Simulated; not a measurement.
# LaP (Fm-3m): equation of state

Aim: energy against volume of LaP in PBE, for its equilibrium volume and stiffness.

All numbers are computed with an electronic-structure code; they aren't measurements. Logs are shortened: lines on timing, memory, paths and dates and some standing lists are left out, and cuts for length are marked.

### 1 The crystal as given

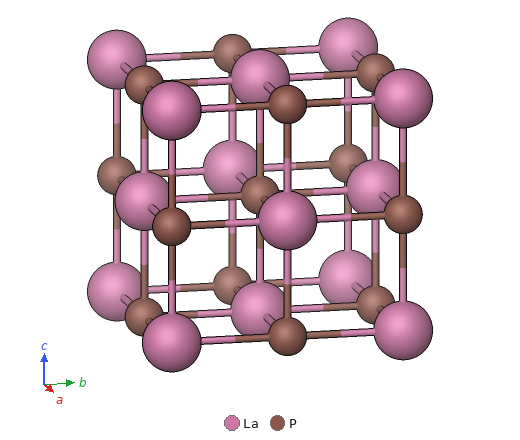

The structure, seen slightly off an axis (lanthanum pink, phosphorus brown).

### 2 Single point, PBE, 25.70 Å³/atom (volume scaled by 0.94)

File input.yaml:

```yaml
crystal:
  lattice:
    - [0.0, 2.9510031525, 2.9510031525]
    - [2.9510031525, 0.0, 2.9510031525]
    - [2.9510031525, 2.9510031525, 0.0]
  atoms:
    - { symbol: La, position: [0.0, 0.0, 0.0] }
    - { symbol: P, position: [0.5, 0.5, 0.5] }
hamiltonian:
  xc: pbe
  pseudopotentials: { kind: paw }
kpoints:
  mp_grid: { grid: [8, 8, 8] }
scf:
  occupations: { method: fermi_dirac, width: 0.05 }
output:
  forces: true
  stress: true
  eigenvalues: true
  write_density: true
  write_potential: true
  elf: true
  volumetric_format: npy
```

Potentials or basis: built-in PAW.

On the command line:

```
$ dft run input.yaml --threads 2 --pin off --max-ram 5120MiB --backend cpu --events-out ev --progress --plain --runs-dir out
```

What it wrote:

```text
Warning: RAYON_NUM_THREADS=2 ignored (pool sized by the plan → 2); use --threads N
Engine: dft, aarch64-unknown-linux-gnu
Pseudopotentials: kind: paw
Pseudopotential: La, paw, valence charge 11, recommended cutoff 420 eV (normal), La.paw
Pseudopotential: P, paw, valence charge 5, recommended cutoff 420 eV (normal), P.paw
Functional definition: PBE
  parameter kappa = 0.804
  parameter beta = 0.06672455060314922
  exchange = pbe_x(kappa = kappa, mu = beta*pi^2/3)
  correlation = pbe_c(beta = beta)
Crystal: 2 atoms, lattice volume = 51.397 Å³
Basis set: ecut = 420 eV, 965 PW (Γ), exchange–correlation on 60×60×60 points (8 copies of the dense FFT grid, shifted against one another)
Bands: 12, of which v1, the nominal top of the filled ones, is band 8 counted from 1 (7 counted from 0)
Symmetry: 48 space group operations
Space group: Fm-3m (ITA 225), of the structure as read, at distance tolerance 3.7e-5 Å
k-points: 29 of 512
Non-local potential: La, projectors of the file, l = 0: 3, l = 1: 2, l = 2: 2, l = 3: 3
Non-local potential: P, projectors of the file, l = 0: 2, l = 1: 2, l = 2: 2
PAW form: soft (Blöchl's): semilocal exchange-correlation on the pseudo side does not see the compensation charge
PAW one-centre angular grid: La, 590 points (default); XC on 64 Gauss nodes
PAW one-centre angular grid: P, 110 points (default); XC on 64 Gauss nodes
Initial density: superposition of atomic densities (neutral atoms: chi_scale 0, normalization atom), corrected by the library's trained network
Initial wavefunctions: pseudopotential atomic-orbital guess
Functional: x = pbe(κ = 0.804, μ = 0.2195149727645171), c = pbe(β = 0.06672455060314922)
SCF iter   1: F=—  HF=-7008.884295 eV  |F-HF|=—  |Δ(HF+E_count)|=         —  Δρ=1.13e-3  dr2=1.09e-3  ethr=1.77e-3  ⟨swp⟩=5.3  Hψ=1903  notcnv=0
preconditioner: auto → none  [insulator: Δε(μ)=0.126 eV  Ē_g=11.052 eV  σ=0.050 eV  W_gap=0.50  n_scr=14 (ndim 8)  ℏωp=19.4 eV  f_vac=0.000  D(μ)=0.40/eV (n_scr^D=0)  ε∞_Penn≈4.1]
SCF iter   2: F=—  HF=-7008.882931 eV  |F-HF|=—  |Δ(HF+E_count)|=   1.36e-3  Δρ=5.56e-4  dr2=2.37e-4  ethr=6.83e-6  ⟨swp⟩=2.3  Hψ=935  notcnv=0
SCF iter   3: F=—  HF=-7008.882890 eV  |F-HF|=—  |Δ(HF+E_count)|=   4.17e-5  Δρ=2.55e-4  dr2=8.79e-6  ethr=1.48e-6  ⟨swp⟩=2.1  Hψ=493  notcnv=0
SCF iter   4: F=—  HF=-7008.882898 eV  |F-HF|=—  |Δ(HF+E_count)|=   8.77e-6  Δρ=9.47e-5  dr2=1.31e-6  ethr=5.49e-8  ⟨swp⟩=2.6  Hψ=604  notcnv=0
iter 5 did not close the SCF: its close was put off for the readings that it lacked (scf_convergence_deferred on its scf_iter line)
SCF iter   5: F=-7008.882902 eV  HF=-7008.882902 eV  |F-HF|=1.43e-8  |Δ(HF+E_count)|=   3.29e-6  Δρ=7.22e-6  dr2=1.45e-8  ethr=8.21e-9  ⟨swp⟩=2.0  Hψ=555  notcnv=0
SCF iter   6: F=-7008.882902 eV  HF=-7008.882902 eV  |F-HF|=1.10e-10  |Δ(HF+E_count)|=   1.46e-8  Δρ=1.48e-6  dr2=5.11e-10  ethr=9.09e-11  ⟨swp⟩=8.9  Hψ=2906  notcnv=0
SCF 1 converged in 6 iterations: F = -7008.882902 eV  dr2 = 5.11e-10
SCF converged after 6 iterations
Free energy (F): -7008.882902 eV
Harris-Foulkes:  -7008.882902 eV  (|F-HF|=1.10e-10)
Internal energy: -7008.879558 eV  (E = F + TS)
E sigma→0 (E₀):  -7008.881230 eV
Entropy (-TS):   -0.003344 eV (-1.672 meV/atom)
Fermi energy:    9.709105 eV
--- Per-component energies (eV) ---
  E_band       = -24.462976
  E_kinetic    = 264.368896
  E_local      = -367.006808  (includes V_loc(G=0)·N_el)
  E_nonlocal   = 130.022440
  E_hartree    = 114.894759
  E_xc         = -202.259335
  E_vxc        = -210.151600  (∫ρ·V_xc dr)
  E_paw        = -5986.085301  (= ΣΔE_a)
  E_vpaw       = -71.485158  (= ΣTr[D̂ρ^β])
  E_aug_tail   = 0.000003  (compensation charges beyond the density's cutoff)
  E_ewald      = -962.814212
  E_smearing   = -0.003344  (= −TS)
  E_closure    = -0.000000  (closes the sum)
  Σ components = -7008.882902   (vs F -7008.882902, Δ=0.00e0)
--- Forces (eV/Å), atoms counted from 1 ---
  atom   1  La    -0.00000000     0.00000000     0.00000000
  atom   2  P      0.00000000    -0.00000000    -0.00000000
  max |Σ_I F_I| component: 4.77e-30 eV/Å
--- Stress (GPa, compression-positive) ---
        6.316237       0.000000       0.000000
        0.000000       6.316237       0.000000
        0.000000       0.000000       6.316237
  P = ⅓ Tr σ = 6.3162 GPa (63.162 kbar)
--- Band table (eV; the first three rows and the last of 29) ---
  k-point 0: bands = ["-21.8002", "-5.3148", "-5.3148", "-5.3148", "0.4193", "9.8116", "9.8116", "9.8116", "11.4992", "11.4992", "11.4992", "12.4228"]
  k-point 1: bands = ["-21.7906", "-5.4644", "-5.3240", "-5.3240", "0.6675", "9.1162", "9.3459", "9.3459", "11.5163", "11.7270", "11.7270", "12.7175"]
  k-point 2: bands = ["-21.7673", "-5.7911", "-5.3460", "-5.3460", "1.2602", "7.9088", "8.6123", "8.6123", "11.6781", "12.2235", "12.2235", "12.9372"]
  k-point 28: bands = ["-21.7132", "-5.7585", "-5.7585", "-5.6425", "1.2681", "7.9516", "8.7872", "8.7872", "12.0197", "12.0197", "12.9336", "12.9336"]
```

Run time: 1 s. Hardware: 2 threads of Arm Neoverse V1, shared host; peak memory 0.32 GiB.

What came out:

```yaml
Free_energy: -7008.8829 eV
Pressure: 6.3 GPa
Band_gap_on_the_k_mesh: none (metal or under the smearing width)
```

### 3 Single point, PBE, 26.25 Å³/atom (volume scaled by 0.96)

File input.yaml:

```yaml
crystal:
  lattice:
    - [0.0, 2.9717855496, 2.9717855496]
    - [2.9717855496, 0.0, 2.9717855496]
    - [2.9717855496, 2.9717855496, 0.0]
  atoms:
    - { symbol: La, position: [0.0, 0.0, 0.0] }
    - { symbol: P, position: [0.5, 0.5, 0.5] }
hamiltonian:
  xc: pbe
  pseudopotentials: { kind: paw }
kpoints:
  mp_grid: { grid: [8, 8, 8] }
scf:
  occupations: { method: fermi_dirac, width: 0.05 }
output:
  forces: true
  stress: true
  eigenvalues: true
```

Potentials or basis: built-in PAW.

On the command line:

```
$ dft run input.yaml --threads 2 --pin off --max-ram 5120MiB --backend cpu --events-out ev --progress --plain --runs-dir out
```

It took 0.83 s on 2 threads of Arm Neoverse V1, shared host; peak memory 0.32 GiB.

Results (log left out):

```yaml
Free_energy: -7008.9193 eV
Pressure: 4.4 GPa
Band_gap_on_the_k_mesh: none (metal or under the smearing width)
```

### 4 Single point, PBE, 26.79 Å³/atom (volume scaled by 0.98)

input.yaml, as its differences from that of step 3:

```diff
@@ -2,5 +2,5 @@
   lattice:
-    - [0.0, 2.9717855496, 2.9717855496]
-    - [2.9717855496, 0.0, 2.9717855496]
-    - [2.9717855496, 2.9717855496, 0.0]
+    - [0.0, 2.99228127, 2.99228127]
+    - [2.99228127, 0.0, 2.99228127]
+    - [2.99228127, 2.99228127, 0.0]
   atoms:
@@ -19 +19,5 @@
   eigenvalues: true
+  write_density: true
+  write_potential: true
+  elf: true
+  volumetric_format: npy
```

On the command line:

```
$ dft run input.yaml --threads 2 --pin off --max-ram 5120MiB --backend cpu --events-out ev --progress --plain --runs-dir out
```

It took 1.1 s on 2 threads of Arm Neoverse V1, shared host; peak memory 0.32 GiB.

It converged, with:

```
Free energy            : -7008.9433 eV
Pressure               : 2.6 GPa
Band gap on the k mesh : none (metal or under the smearing width)
```

### 5 Single point, PBE, 27.34 Å³/atom

File input.yaml:

```yaml
crystal:
  lattice:
    - [0.0, 3.0125, 3.0125]
    - [3.0125, 0.0, 3.0125]
    - [3.0125, 3.0125, 0.0]
  atoms:
    - { symbol: La, position: [0.0, 0.0, 0.0] }
    - { symbol: P, position: [0.5, 0.5, 0.5] }
hamiltonian:
  xc: pbe
  pseudopotentials: { kind: paw }
kpoints:
  mp_grid: { grid: [8, 8, 8] }
scf:
  occupations: { method: fermi_dirac, width: 0.05 }
output:
  forces: true
  stress: true
  eigenvalues: true
```

On the command line:

```
$ dft run input.yaml --threads 2 --pin off --max-ram 5120MiB --backend cpu --events-out ev --progress --plain --runs-dir out
```

Run time: 0.84 s. Hardware: 2 threads of Arm Neoverse V1, shared host; peak memory 0.32 GiB.

Results (log left out):

| Item | Value |
| --- | --- |
| Free energy | -7008.9558 eV |
| Pressure | 1.0 GPa |
| Band gap on the k mesh | none (metal or under the smearing width) |

### 6 Single point, PBE, 27.89 Å³/atom (volume scaled by 1.02)

input.yaml, as its differences from that of step 5:

```diff
@@ -2,5 +2,5 @@
   lattice:
-    - [0.0, 3.0125, 3.0125]
-    - [3.0125, 0.0, 3.0125]
-    - [3.0125, 3.0125, 0.0]
+    - [0.0, 3.0324509125, 3.0324509125]
+    - [3.0324509125, 0.0, 3.0324509125]
+    - [3.0324509125, 3.0324509125, 0.0]
   atoms:
```

Potentials or basis: built-in PAW.

On the command line:

```
$ dft run input.yaml --threads 2 --pin off --max-ram 5120MiB --backend cpu --events-out ev --progress --plain --runs-dir out
```

Run time: 0.85 s. Hardware: 2 threads of Arm Neoverse V1, shared host; peak memory 0.32 GiB.

Results (log left out):

- Free energy: -7008.9579 eV
- Pressure: -0.4 GPa
- Band gap on the k mesh: none (metal or under the smearing width)

### 7 Single point, PBE, 28.43 Å³/atom (volume scaled by 1.04)

input.yaml, as its differences from that of step 6:

```diff
@@ -2,5 +2,5 @@
   lattice:
-    - [0.0, 3.0324509125, 3.0324509125]
-    - [3.0324509125, 0.0, 3.0324509125]
-    - [3.0324509125, 3.0324509125, 0.0]
+    - [0.0, 3.052142704, 3.052142704]
+    - [3.052142704, 0.0, 3.052142704]
+    - [3.052142704, 3.052142704, 0.0]
   atoms:
```

On the command line:

```
$ dft run input.yaml --threads 2 --pin off --max-ram 5120MiB --backend cpu --events-out ev --progress --plain --runs-dir out
```

It took 0.84 s on 2 threads of Arm Neoverse V1, shared host; peak memory 0.32 GiB.

It converged, with:

```
Free energy            : -7008.9505 eV
Pressure               : -1.7 GPa
Band gap on the k mesh : none (metal or under the smearing width)
```

### 8 Single point, PBE, 28.98 Å³/atom (volume scaled by 1.06)

input.yaml, as its differences from that of step 7:

```diff
@@ -2,5 +2,5 @@
   lattice:
-    - [0.0, 3.052142704, 3.052142704]
-    - [3.052142704, 0.0, 3.052142704]
-    - [3.052142704, 3.052142704, 0.0]
+    - [0.0, 3.0715836275, 3.0715836275]
+    - [3.0715836275, 0.0, 3.0715836275]
+    - [3.0715836275, 3.0715836275, 0.0]
   atoms:
```

On the command line:

```
$ dft run input.yaml --threads 2 --pin off --max-ram 5120MiB --backend cpu --events-out ev --progress --plain --runs-dir out
```

It took 0.85 s on 2 threads of Arm Neoverse V1, shared host; peak memory 0.33 GiB.

Results (log left out):

| Quantity | Value |
| --- | --- |
| Free energy | -7008.9346 eV |
| Pressure | -2.9 GPa |
| Band gap on the k mesh | none (metal or under the smearing width) |

### 9 Equation of state, PBE

Potentials or basis: built-in PAW.

No new run: the results of the series are fitted here.

What came out:

```yaml
Equilibrium_volume: 27.73 Å³/atom
Bulk_modulus: 72 GPa
Pressure_derivative_of_the_bulk_modulus: 3.8
```

Energy against volume, from the lowest point:
| volume (Å³/atom) | energy (meV/atom) |
| --- | --- |
| 25.699 | 37.48 |
| 26.245 | 19.26 |
| 26.792 | 7.30 |
| 27.339 | 1.05 |
| 27.886 | 0.00 |
| 28.432 | 3.67 |
| 28.979 | 11.62 |

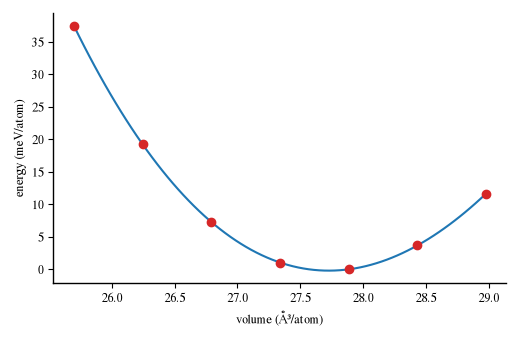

Energy against volume with the fitted curve.
